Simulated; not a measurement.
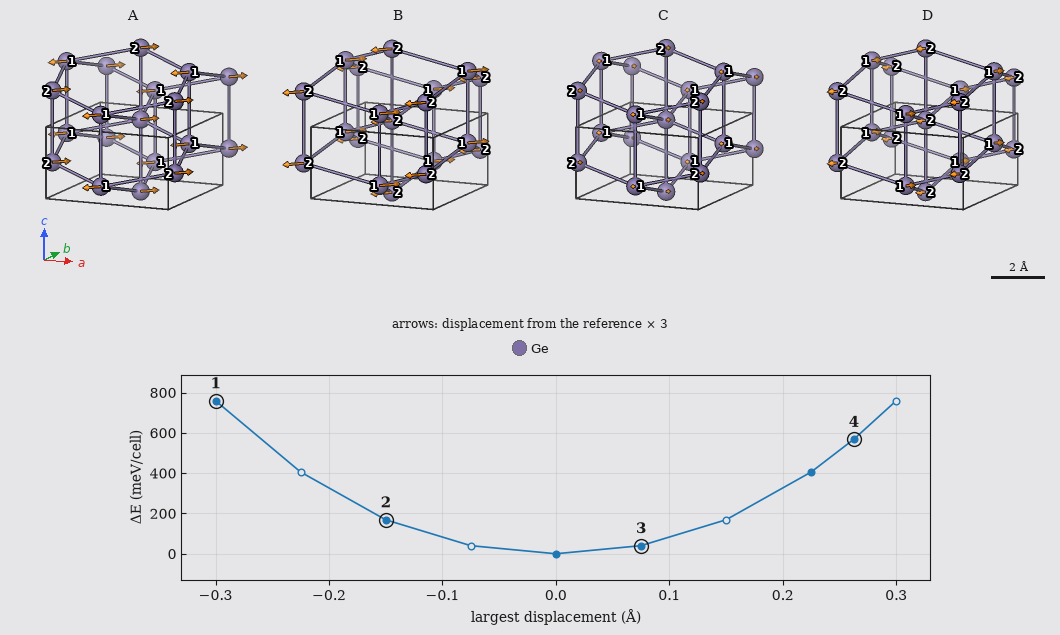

A scan of crystalline Ge (I4_1/amd): a normal mode at the zone centre (one arbitrary combination within a set of 2 degenerate modes) is frozen in with the cell fixed, the amplitude being the largest displacement of an atom. The frames are shuffled; the numbered points of the plot belong to them. Hollow markers are points alike by symmetry, not computed again. A ball-and-stick model of the conventional cell (2 times the calculation's cell), repeated 1 × 1 × 2 with one cell outlined, seen slightly off an axis. Orange arrows: displacements from the reference. Lengths and directions refer to the drawn axes.

Computed with DFT r2SCAN, scalar-relativistic, plane waves, PAW. (plane-wave cutoff 500 eV; k-point mesh 24 × 24 × 24; occupations gaussian; smearing width 0.15 eV; no spin polarisation). Energies (free energies at the smearing named) are counted from the relaxed crystal.

### Which frame belongs to which numbered point?

Point 1 is frame B (the amplitude −0.30 Å, 760 meV/cell); 2 is frame D (the amplitude −0.15 Å, 169 meV/cell); 3 is frame C (the amplitude 0.075 Å, 40 meV/cell); 4 is frame A (the amplitude 0.2625 Å, 568 meV/cell). The harmonic wavenumber of the mode is 164 cm⁻¹, a stable vibration. The lowest computed point lies at the amplitude 0.00 Å (0 meV/cell). The end points stand at 760 meV/cell (−0.30 Å) and 760 meV/cell (0.30 Å). The well is symmetric. At the highest point the shortest interatomic distance is 2.30 Å, against 2.67 Å in the reference.

Wall time of the runs, where recorded: r2SCAN single point (6 runs, 2 atoms), 57 s to 2.1 min each on 1 to 2 threads; r2SCAN phonon run, 3 min on 2 threads. They ran on Intel Xeon 6975P-C (Granite Rapids) or Intel Xeon at 2.5 GHz (Skylake/Cascade Lake). The times give a sense of scale, and aren't a controlled comparison. The hosts were shared, and the program was a development build.
